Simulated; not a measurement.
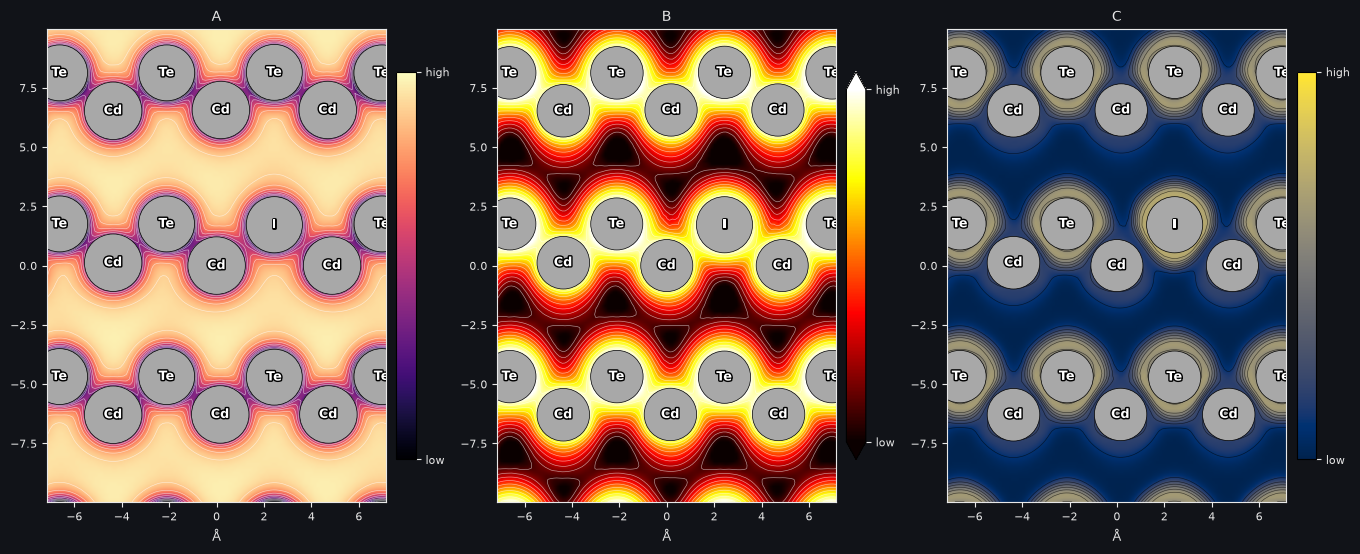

Cd₂₇Te₂₆I (cell charge +1, with a compensating background) (cell with a defect): 3 fields on the (101̄) plane of the calculation cell, with unlabelled colour scales. Grey discs cover the atomic cores.

Level of theory: DFT, PBE, plane-wave PAW, default files, scalar-relativistic.

### Which field does each panel show? The fields are: electron localisation function, electrostatic potential energy of an electron and valence pseudo-density.

Panel A: electrostatic potential energy of an electron (low next to the atoms, rising into the space between them). Panel B: valence pseudo-density. Panel C: electron localisation function. From the grid: Cd–Te (2.74 Å): ρ is about 0.39 e/Å³ halfway; the ELF is about 0.50 at the midpoint. Cd–I (2.98 Å): ρ at the midpoint is about 0.26 e/Å³; the ELF is about 0.40 at the midpoint and 0.15 at its lowest between the atoms.

Cost: a run of the calculation behind this (54 atoms in its input) took 10 min on 4 threads of Intel Xeon at 2.5 GHz (Skylake/Cascade Lake), with a peak memory of 6.3 GiB. The host was shared, and the program was a development build.
